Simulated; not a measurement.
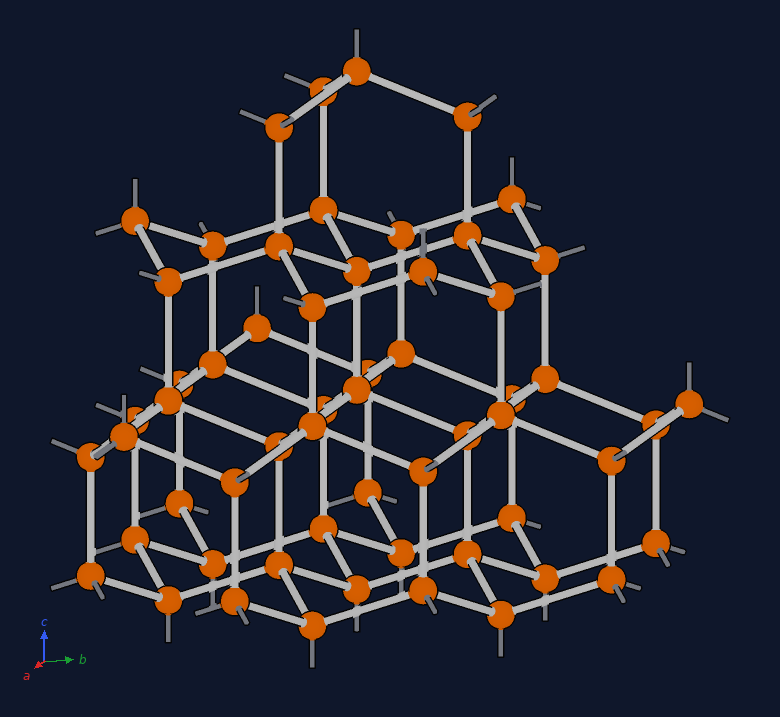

The picture shows a finite piece of the underlying net of a crystal structure, nodes on the atoms' positions. Nodes are coloured by topological kind. Edges to nodes outside the piece are drawn as stubs.

Question: What net is this?

Answer: A uninodal 4-connected, three-periodic net. It is the lon net, known from lonsdaleite, wurtzite and tridymite.

Question: Give point symbol and coordination sequence.

Answer: 6^6, sequence 4, 12, 25, 44, 67, 96.

Where the net comes from. AlGaP2 (space group P3m1, No. 156). Coordinates: the end point of a relaxation with DFT PBE, scalar-relativistic, plane waves, PAW. Bonds are taken as Al–P below 2.7 Å and Ga–P below 2.7 Å; no other contact counts. Atoms with one bond or none are removed and atoms with two bonds are replaced by edges, until no such atom is left. Al, P and Ga are 4-connected nodes.

The PBE cell relaxation behind this (16 atoms in its input) took 2 min of wall time on 2 threads of Arm Neoverse V1, with a peak memory of 0.78 GiB. The host was shared, and the program was a development build.
